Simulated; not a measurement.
## BaTiO3: 5 runs along one coordinate

System: BaTiO3 (5 atoms in the cell).
Method: DFT r2SCAN+U, scalar-relativistic, plane waves, PAW, Ueff = 4 eV on Ti d, no spin polarisation.

The 5 runs differ only in the geometry, by a strain of the cell at fixed fractional positions. Against run 3, the strain is εxx = η and εyy = η. The structure derives from an entry of the Crystallography Open Database.

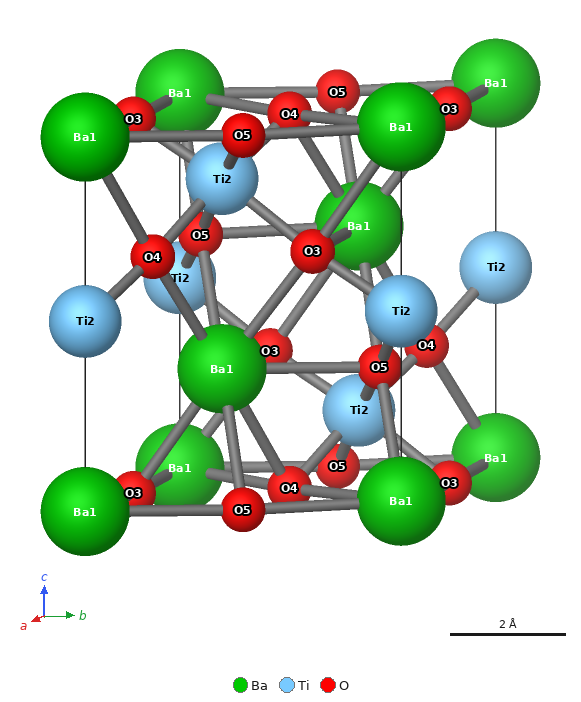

Figure 1. The structure of run 3 (ball-and-stick view of the cell 3 times as large as that of the calculation, set on its symmetry axes, seen slightly off an axis; atoms are numbered from 1 in the order of the input).

## Input of run 3
```yaml
crystal:
  lattice:
    - [2.8368974874, 1.637883528, 2.204943935]
    - [-2.8368974874, 1.637883528, 2.204943935]
    - [0.0, -3.275767056, 2.204943935]
  atoms:
    - { symbol: Ba, position: [0.9999656897, 0.9999656897, 0.9999656897] }
    - { symbol: Ti, position: [0.507704875, 0.507704875, 0.507704875] }
    - { symbol: O, position: [0.4922539385, 0.4922539385, 0.9865215584] }
    - { symbol: O, position: [0.4922539385, 0.9865215584, 0.4922539385] }
    - { symbol: O, position: [0.9865215584, 0.4922539385, 0.4922539385] }
basis:
  ecutwfc: 500
kpoints:
  mp_grid: { grid: [6, 6, 6] }
hamiltonian:
  xc: r2scan
  hubbard: { sites: [{ species: Ti, l: d, u_eff: 4.0 }] }
scf:
  occupations: { method: gaussian, width: 0.05 }
output:
  forces: true
  stress: true
  eigenvalues: true
```

Command:
```bash
dft run input.yaml --threads 2 --pin off --max-ram 5120MiB --backend cpu --events-out ev --progress --plain --runs-dir out
```

Lattice vectors (Å) and fractional positions of run 3:
```
   2.836897    1.637884    2.204944
  -2.836897    1.637884    2.204944
   0.000000   -3.275767    2.204944
Ba  0.999966  0.999966  0.999966
Ti  0.507705  0.507705  0.507705
O   0.492254  0.492254  0.986522
O   0.492254  0.986522  0.492254
O   0.986522  0.492254  0.492254
```

Run 4 differs from it as follows:
```diff
-    - [2.8368974874, 1.637883528, 2.204943935]
-    - [-2.8368974874, 1.637883528, 2.204943935]
-    - [0.0, -3.275767056, 2.204943935]
+    - [2.9078199246, 1.6788306162, 2.204943935]
+    - [-2.9078199246, 1.6788306162, 2.204943935]
+    - [0.0, -3.3576612324, 2.204943935]
```

## Results, with one run withheld

```csv
run,strain parameter η (%),"free energy per atom, from the lowest run given (meV)",pressure (GPa),gap on the mesh (eV)
1,−5.0000,152.82,37.96,3.37
2,−2.5000,46.74,22.38,3.17
3,0.0000,0.00,10.10,2.89
4,2.5000,?,?,?
5,5.0000,45.22,−7.03,2.35
```

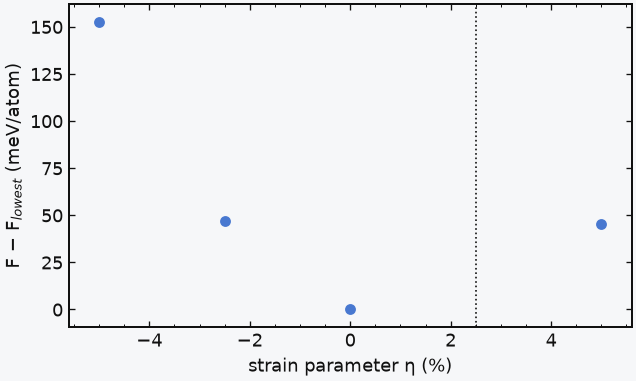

Figure 2. Free energy per atom of the runs given; the dotted line marks run 4.

Estimate the energy of run 4 from the others.

A quadratic polynomial in the coordinate, fitted to the 4 runs given, misses them by at most 2.86 meV per atom. With x = η + 0.6250, it reads F = 6.066 − 15.657 x + 4.0323 x² (meV per atom). At run 4 it gives −3.48 meV per atom, and the run itself gives 2.36. The fit has its minimum at η = 1.3164 %. The gap on the mesh goes, without turning, from 3.37 eV in run 1 to 2.35 eV in run 5; run 4 has 2.62 eV. These are gaps of this functional on this mesh, which can miss the band edges; they aren't the measured gap.

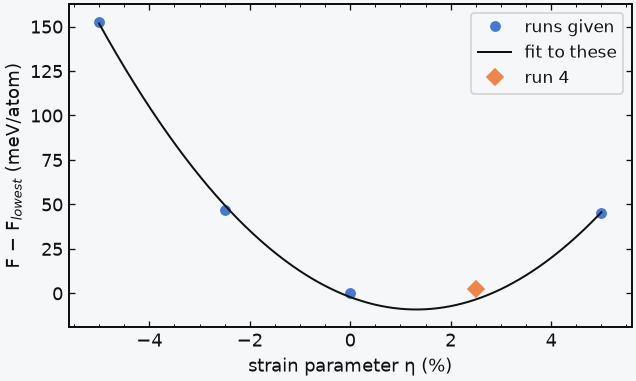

Figure 3. The fit and the withheld run.

## Output, shortened to warnings, some set-up lines, iterations and results (run 4)
```
Basis set: ecut = 500 eV, 1647 PW (Γ), exchange–correlation on 120×120×120 points (64 copies of the dense FFT grid, shifted against one another)
Symmetry: 6 space group operations
k-points: 32 of 216 (time reversal used)
Initial density: superposition of atomic densities (chi_scale 0.1, normalization cell, long waves kept (reshape's long-wave potential 0.00 eV rms))
[...]
SCF iter   1: F=—  HF=-10180.639340 eV  |F-HF|=—  |Δ(HF+E_count)|=         —  Δρ=6.83e-2  dr2=4.23e0  dr2_τ=3.68e-1  ethr=3.10e-3  ⟨swp⟩=7.1  Hψ=4317  notcnv=0
SCF iter   2: F=—  HF=-10180.228057 eV  |F-HF|=—  |Δ(HF+E_count)|=   4.11e-1  Δρ=3.45e-2  dr2=6.09e-1  dr2_τ=1.00e-1  ethr=3.10e-3  ⟨swp⟩=3.2  Hψ=1954  notcnv=0  defer=32
SCF iter   3: F=—  HF=-10180.230284 eV  |F-HF|=—  |Δ(HF+E_count)|=   2.23e-3  Δρ=1.39e-2  dr2=1.36e-1  dr2_τ=1.17e-2  ethr=1.52e-3  ⟨swp⟩=2.3  Hψ=1180  notcnv=0  defer=32
SCF iter   4: F=—  HF=-10180.240447 eV  |F-HF|=—  |Δ(HF+E_count)|=   1.02e-2  Δρ=6.09e-3  dr2=2.00e-2  dr2_τ=2.98e-3  ethr=3.40e-4  ⟨swp⟩=2.4  Hψ=1428  notcnv=0  defer=32
SCF iter   5: F=—  HF=-10180.240204 eV  |F-HF|=—  |Δ(HF+E_count)|=   2.43e-4  Δρ=1.90e-3  dr2=2.29e-3  dr2_τ=1.89e-4  ethr=4.99e-5  ⟨swp⟩=2.8  Hψ=1598  notcnv=0  defer=32
SCF iter   6: F=—  HF=-10180.240120 eV  |F-HF|=—  |Δ(HF+E_count)|=   8.39e-5  Δρ=4.23e-4  dr2=1.44e-4  dr2_τ=9.87e-6  ethr=5.72e-6  ⟨swp⟩=2.5  Hψ=1349  notcnv=0  defer=32
SCF iter   7: F=—  HF=-10180.240114 eV  |F-HF|=—  |Δ(HF+E_count)|=   6.01e-6  Δρ=8.53e-5  dr2=4.48e-6  dr2_τ=2.18e-7  ethr=3.59e-7  ⟨swp⟩=2.2  Hψ=991  notcnv=0  defer=32
SCF iter   8: F=—  HF=-10180.240111 eV  |F-HF|=—  |Δ(HF+E_count)|=   2.73e-6  Δρ=1.19e-5  dr2=7.09e-8  dr2_τ=4.58e-9  ethr=2.50e-10  ⟨swp⟩=10.7  Hψ=4735  notcnv=0
SCF iter   9: F=-10180.240111 eV  HF=-10180.240111 eV  |F-HF|=1.78e-9  |Δ(HF+E_count)|=   4.38e-8  Δρ=2.14e-6  dr2=3.20e-9  dr2_τ=1.51e-10  ethr=1.77e-10  ⟨swp⟩=2.2  Hψ=2907  …
SCF 1 converged in 9 iterations: F = -10180.240111 eV  dr2 = 3.20e-9
SCF converged after 9 iterations
Free energy (F): -10180.240111 eV
Harris-Foulkes:  -10180.240111 eV  (|F-HF|=1.78e-9)
Internal energy: -10180.240111 eV  (E = F + TS)
E sigma→0 (E₀):  -10180.240111 eV
Fermi energy:    11.466435 eV
--- Per-component energies (eV) ---
  E_band       = -180.108280
  E_kinetic    = 973.419532
  E_local      = -2102.295472  (includes V_loc(G=0)·N_el)
  E_nonlocal   = 198.074468
  E_hartree    = 817.908381
  E_xc         = -475.670529
  E_vxc        = -604.659438  (∫ρ·V_xc dr)
  E_hubbard    = 3.266025  (on-site DFT+U / exact-exchange correction)
  E_vhub       = 2.308065  (the Hubbard potential's part of the band-sum identity)
  E_paw        = -6784.185515  (= ΣΔE_a)
  E_vpaw       = -319.521419  (= ΣTr[D̂ρ^β])
  E_aug_tail   = 0.003202  (compensation charges beyond the density's cutoff)
  E_vtau       = 36.746810  (kinetic-family band-sum trace: ∫τ·v_τ [+ j·A + Jᵃ·Aᵃ] dr)
  E_ewald      = -2810.481339
  E_core_change = -0.278864  (= ΣΔE_core)
  E_smearing   = -0.000000  (= −TS)
  E_closure    = -0.000000  (closes the sum)
  Σ components = -10180.240111   (vs F -10180.240111, Δ=0.00e0)
--- Forces (eV/Å), atoms counted from 1 ---
  atom   1  Ba     0.00000000    -0.00000000    -0.00029616
  atom   2  Ti     0.00000000     0.00000000    -0.13758841
  atom   3  O      0.00000000     0.09566262     0.04590611
  atom   4  O      0.08284626    -0.04783131     0.04590611
  atom   5  O     -0.08284626    -0.04783131     0.04590611
  max |Σ_I F_I| component: 1.66e-4 eV/Å
--- Stress (GPa, compression-positive) ---
       -6.082613       0.000000       0.000000
        0.000000      -6.082613       0.000000
        0.000000       0.000000      13.553727
  P = ⅓ Tr σ = 0.4628 GPa (4.628 kbar)
Occupation matrices written to [file]
```

Run times: 5 timed runs behind this (r2SCAN+U single point; inputs of 5 atoms) took 7 to 11 s of wall time each (median 9.3 s), on 2 threads of Intel Xeon Platinum 8488C (Sapphire Rapids). The hosts were shared with other jobs. The program was a development build.
